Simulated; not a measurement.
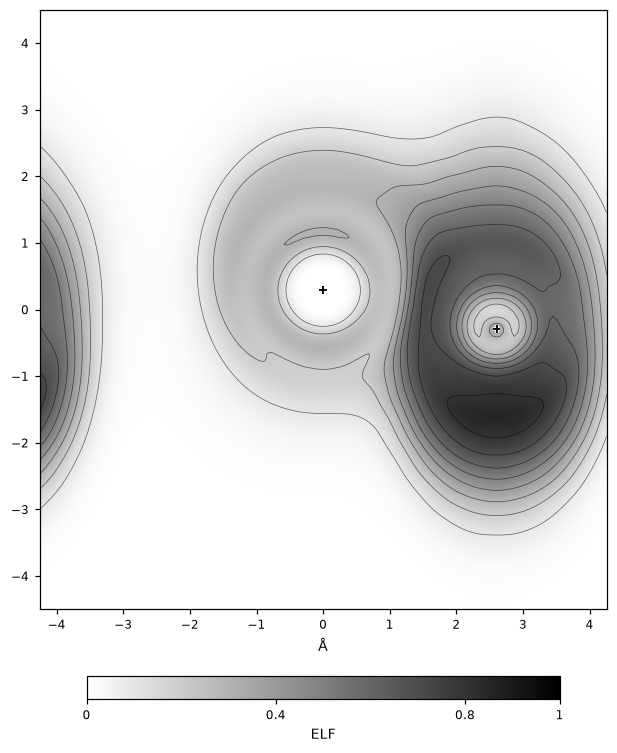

The electron localisation function on a plane through atoms (crosses mark nuclei in the plane).

The calculation used DFT PBE+D3(BJ), scalar-relativistic, plane waves, PAW.

Candidates:
A. InAs (slab), a = 4.51 Å, b = 4.51 Å, c = 28.00 Å, α = 90.00°, β = 90.00°, γ = 120.00°. Changed on purpose from its base cell (biaxial strain +0.040, atoms relaxed).
B. ZrS2 (slab), a = 3.65 Å, b = 3.65 Å, c = 31.84 Å, α = 90.00°, β = 90.00°, γ = 120.00°. 

> Which candidate gave the map?

Candidate A: InAs on the (110) plane of the calculation cell, a cut from vacuum to vacuum, which holds In and As. In–As (2.67 Å): the ELF is about 0.55 at the midpoint.

Of two timed runs behind this (inputs of 2 to 3 atoms), the shorter took 40 s of wall time and the longer 1.7 min, on one thread of Arm Neoverse V2. The hosts were shared with other jobs. The program was a development build.
